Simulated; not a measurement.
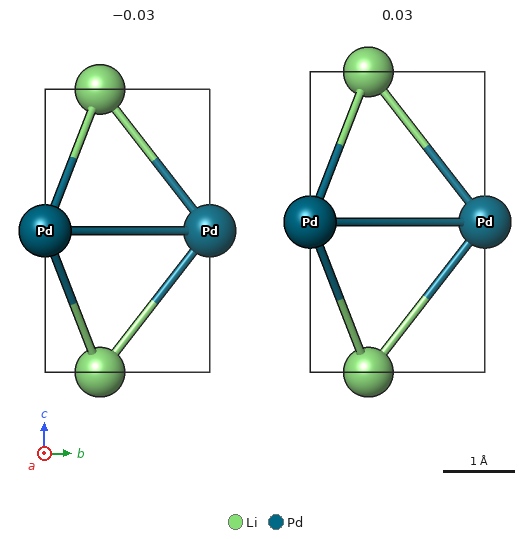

A crystal of LiPd (set up in P-6m2), under equal strain along all axes (cell held, atoms fixed by symmetry), with energies (extrapolated to zero smearing) counted from the relaxed crystal, which is the row at zero. The picture shows the first and the last member. The picture is a ball-and-stick view of the cell of the calculation, seen along the a axis.

Computed with an electronic-structure code: DFT PBE, scalar-relativistic, plane waves, PAW. (plane-wave cutoff 420 eV; k-point mesh 18 × 18 × 10; occupations gaussian; smearing width 0.1 eV; no spin polarisation)

```json
{"strain": "−0.03", "energy (meV/atom)": "32.66", "a (Å)": "2.714", "c (Å)": "4.038"}
{"strain": "−0.02", "energy (meV/atom)": "13.93", "a (Å)": "2.742", "c (Å)": "4.079"}
{"strain": "−0.01", "energy (meV/atom)": "3.34", "a (Å)": "2.770", "c (Å)": "4.121"}
{"strain": "0.0", "energy (meV/atom)": "0.00", "a (Å)": "2.798", "c (Å)": "4.162"}
{"strain": "0.01", "energy (meV/atom)": "3.09", "a (Å)": "2.826", "c (Å)": "4.204"}
{"strain": "0.02", "energy (meV/atom)": "?", "a (Å)": "?", "c (Å)": "?"}
{"strain": "0.03", "energy (meV/atom)": "25.74", "a (Å)": "2.882", "c (Å)": "4.287"}
```

**One row is withheld. What does the calculation give there?**

A parabola through three neighbouring rows (0.0, 0.01, 0.03) gives, with Lagrange weights, (−0.3333)(0.00) + (1.0000)(3.09) + (0.3333)(25.74) = 11.67 meV/atom. The calculation gives 11.89 meV/atom (a = 2.854 Å, c = 4.246 Å). The estimate is 0.22 meV/atom too low. From the first member to the last: Li–Li 2.714 → 2.882 Å, Pd–Pd 2.714 → 2.882 Å, Li–Pd 2.556 → 2.714 Å.

The whole series:

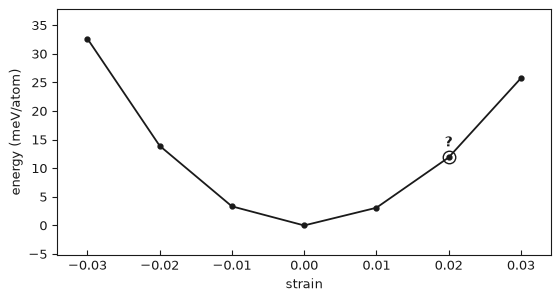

Timing: 7 of the runs behind this (PBE single point; inputs of 2 atoms) took 3.3 to 9.1 s of wall time each (median 8.4 s), on one thread (processor not recorded). The program was a development build.
